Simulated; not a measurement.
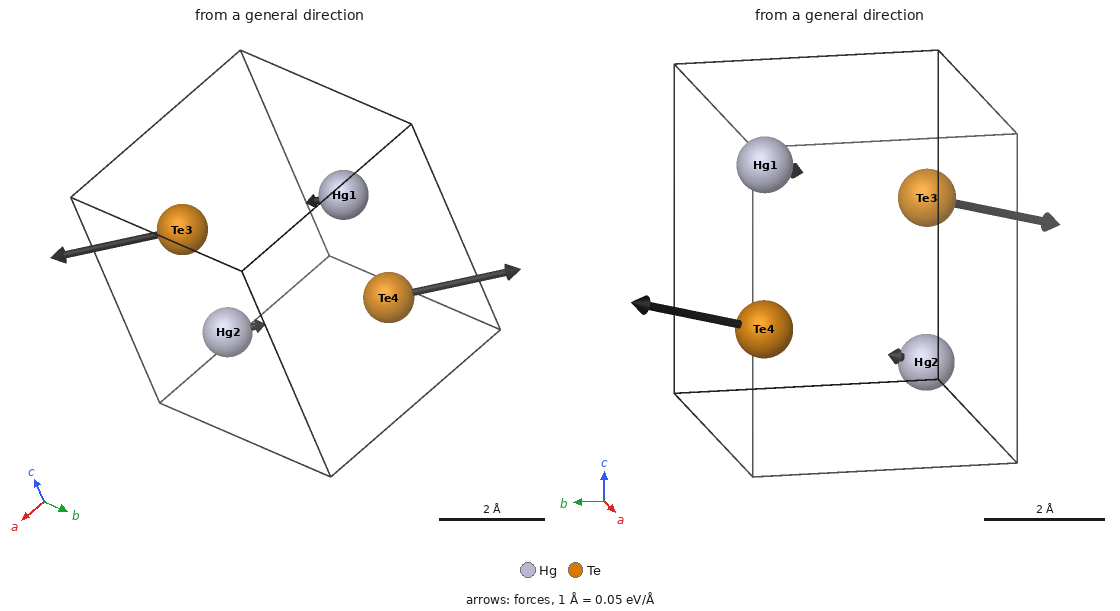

The image is a spheres-only drawing of a crystal, viewed from two general directions. The parallelepiped is the simulation cell. The arrows are the computed forces on the atoms.

System: HgTe. Setup: DFT r2SCAN, scalar-relativistic, plane waves, PAW; a 500 eV plane-wave basis, k-point mesh 12×12×8, Gaussian smearing of 0.15 eV, no spin polarisation.

**Is the structure at rest?**

No. The atoms still feel forces of up to about 0.11 eV/Å, above a usual threshold of 0.01 to 0.03 eV/Å.

**Where does the largest force act?**

Te3 and Te4, about 0.11 eV/Å.

The cell started as a structure listed in the Materials Project. The cell was then strained or its atoms displaced on purpose. The program was used for an electronic-structure calculation on it.

Timing: the r2SCAN single point behind this (4 atoms in its input) took 21 s on 2 threads of AMD EPYC 9R45 (Zen 5), with a peak memory of 1.3 GiB. The host was shared, and the program was a development build.
